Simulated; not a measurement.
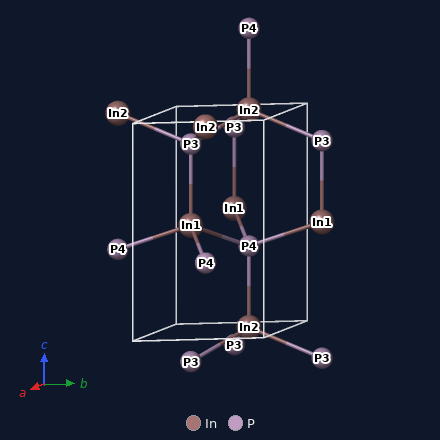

The system is InP (P6_3mc, No. 186; 4 atoms in the cell); the picture shows the reference structure. 
- The energy is mapped over the lattice constants a and c of the conventional cell.
- Coordinates scanned: (1) lattice constant a (and b); (2) lattice constant c.
- Nothing is relaxed (fractional coordinates fixed).
- The scan uses a 7 × 7 grid.
- All energies are given in meV/atom relative to the lowest grid point.
- The band gap closes in part of the range.
- All numbers below come from DFT LDA, scalar-relativistic, plane waves, PAW. Settings: cutoff 420 eV, k-mesh 9×9×4 in the order of the run's cell vectors, gaussian smearing 0.05 eV, no spin polarisation.

Its coordinates:

```xyz
4
Lattice="4.1109 0.0000 0.0000 -2.0555 3.5602 0.0000 0.0000 0.0000 6.7544" Properties=species:S:1:pos:R:3 pbc="T T T"
In    2.0555    1.1867    3.3794
In    0.0000    2.3735    0.0022
P     2.0555    1.1867    5.9079
P     0.0000    2.3735    2.5307
```

The input of one point:

```yaml
crystal:
  lattice:
    - [4.110940155, 0.0, 0.0]
    - [-2.0554700775, 3.5601786077, 0.0]
    - [0.0, 0.0, 6.7543678583]
  atoms:
    - { symbol: In, position: [0.6666666667, 0.3333333333, 0.5003281231] }
    - { symbol: In, position: [0.3333333333, 0.6666666667, 0.0003281231] }
    - { symbol: P, position: [0.6666666667, 0.3333333333, 0.8746728769] }
    - { symbol: P, position: [0.3333333333, 0.6666666667, 0.3746728769] }
basis:
  ecutwfc: 420
kpoints:
  mp_grid: { grid: [9, 9, 4] }
hamiltonian:
  xc: lda
  pseudopotentials: { kind: paw, paw: { folder: soft_1 } }
scf:
  occupations: { method: gaussian, width: 0.05 }
output:
  forces: true
  stress: true
  eigenvalues: true
```

Range: lattice constant a (and b) from 3.905 to 4.316 Å; lattice constant c from 6.417 to 7.092 Å.

What will the energy surface look like?

Answer. The lowest grid point is at lattice constant a (and b) = 4.111 Å, lattice constant c = 6.754 Å. No other kind of well shows on this grid. The highest grid point, lattice constant a (and b) = 3.905 Å, lattice constant c = 6.417 Å, lies 148 meV/atom above the lowest. Round the minimum the valley is somewhat tilted: raising lattice constant a (and b) shifts the best value of lattice constant c downwards (coupling k₁₂/√(k₁₁k₂₂) about 0.2).

| lattice constant c ↓, lattice constant a (and b) → | 3.905 | 3.974 | 4.042 | 4.111 | 4.179 | 4.248 | 4.316 |
| --- | --- | --- | --- | --- | --- | --- | --- |
| 7.092 | 97 | 54 | 32 | 28 | 41 | 66 | 103 |
| 6.979 | 88 | 42 | 18 | 13 | 24 | 49 | 84 |
| 6.867 | 85 | 36 | 10 | 4 | 13 | 36 | 71 |
| 6.754 | 87 | 37 | 9 | 0 | 8 | 30 | 63 |
| 6.642 | 98 | 45 | 14 | 4 | 10 | 30 | 62 |
| 6.529 | 118 | 62 | 29 | 16 | 21 | 39 | 70 |
| 6.417 | 148 | 89 | 54 | 39 | 42 | 59 | 88 |

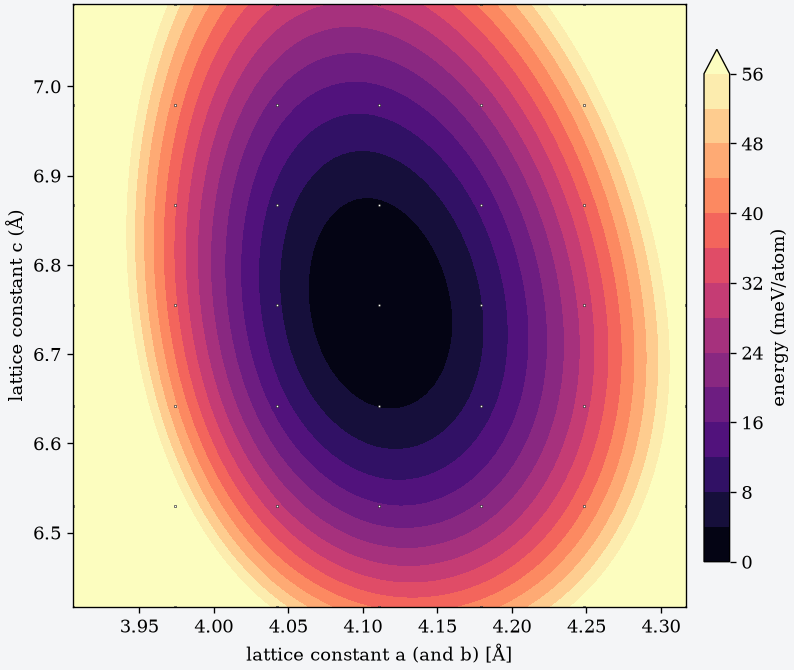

Drawn: filled contours, dots at the grid points, one colour for all values above the top of the scale. Between grid points the surface is interpolated.

Time for the 49 points that were run: 5.4 min on 1 thread of AMD EPYC 7R43 64-Core Processor (Zen 3) (shared host).
